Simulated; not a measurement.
Take the following structure.

```
Ga P
1.0
     3.85724    0.00000    0.00000
    -1.92862    3.34047    0.00000
     0.00000    0.00000    6.35804
Ga P
2 2
Direct
  0.66667 0.33333 0.50003
  0.33333 0.66667 0.00003
  0.66667 0.33333 0.87397
  0.33333 0.66667 0.37397
```

Question: Interpret the file: composition, symmetry and coordination.

Answer: The stoichiometry is GaP. The lattice is primitive hexagonal and the space group P6_3mc (No. 186). The arrangement is known as wurtzite. With Z = 2, the cell contains 2 Ga, 2 P. The polyhedra are GaP4 tetrahedra; they share corners. Ga is coordinated by four P in a tetrahedral arrangement at 2.37 to 2.38 Å. P is coordinated by four Ga in a tetrahedral arrangement at 2.37 to 2.38 Å. The bonds build a three-dimensional framework.

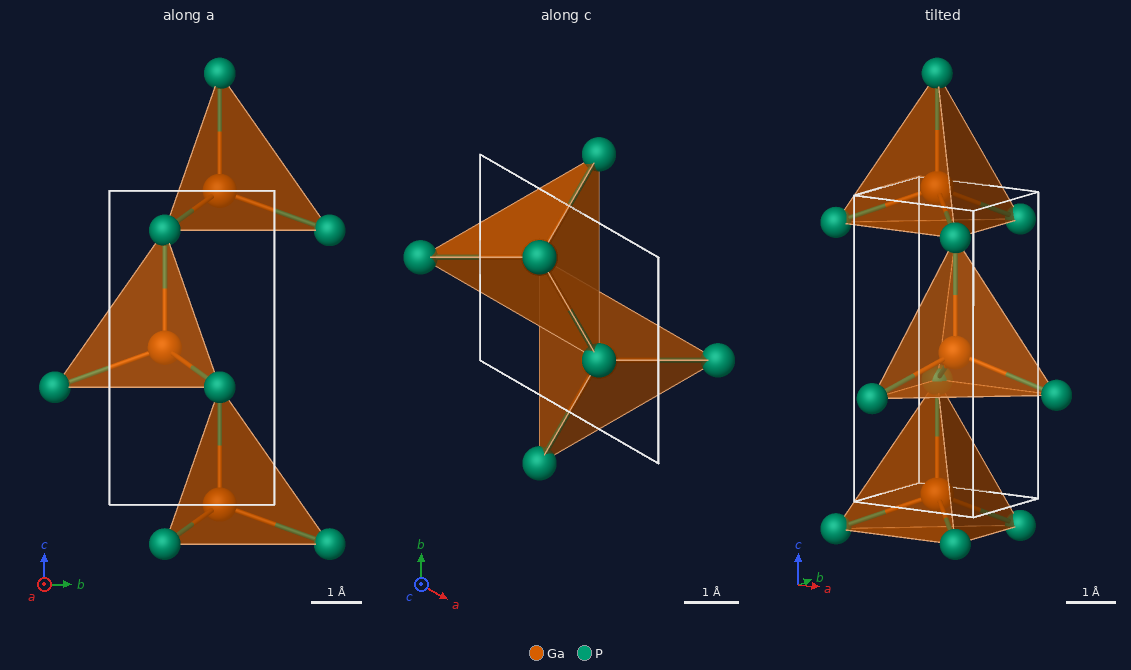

Shown here is a polyhedral view of the crystal, taken along the a axis, along the c axis and slightly off an axis. The lines enclose the conventional unit cell; boundary atoms appear with their images. Some atoms of the next cells are drawn as well.

Origin of the cell: a structure listed in the Materials Project. It was relaxed with the program, DFT r2SCAN, scalar-relativistic, plane waves, PAW under a constraint or pressure on the cell, so some stress remains.

Timing: the run behind this (4 atoms in its input) took 76 s (wall time) on one thread of Arm Neoverse V1, with a peak memory of 0.53 GiB. Command: `dft run input.yaml --threads 1 --pin off --max-ram 2560MiB --backend cpu --events-out ev --progress --plain --runs-dir out`. The host was shared, so the time is rough. The program was a development build.
